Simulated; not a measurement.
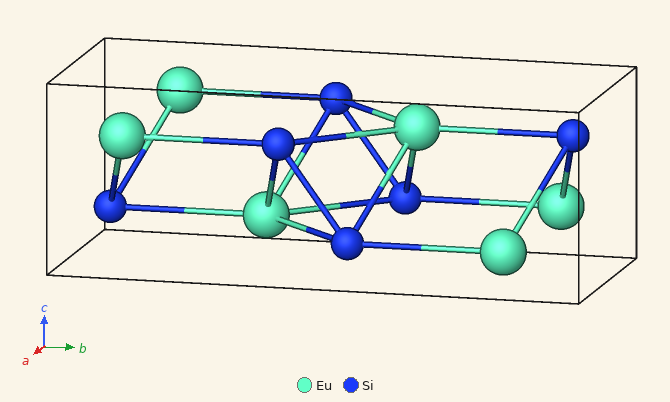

View slightly off an axis, drawn as a ball-and-stick model. The outline marks the conventional unit cell.

Cell dimensions are a = 4.60 Å, b = 11.09 Å, c = 3.95 Å, α = 90.00°, β = 90.00°, γ = 90.00°.

Which compound is drawn?

Answer. EuSi. The cell holds 4 Eu, 4 Si, counting shared atoms by their share.

To which lattice type does it belong?

Answer. Base-centred orthorhombic.

Name the space group.

Answer. Cmcm (No. 63), with Eu on 4c and Si on 4c.

How far does the bonding extend?

Answer. The bonds build a three-dimensional framework.

The structure comes from a structure listed in the Materials Project. Earlier steps of the study may have refined or changed the cell and positions. The program was used for an electronic-structure calculation on it.

At this level of theory the cell isn't at rest (stretched, at -5 GPa), so its distances can differ from those at equilibrium, the more so the softer the solid.

Timing: the run behind this (4 atoms in its input) took 24 s of wall time on 2 threads of Arm Neoverse V1, with a peak memory of 0.56 GiB. The host was shared, so the time is rough. The program was a development build.
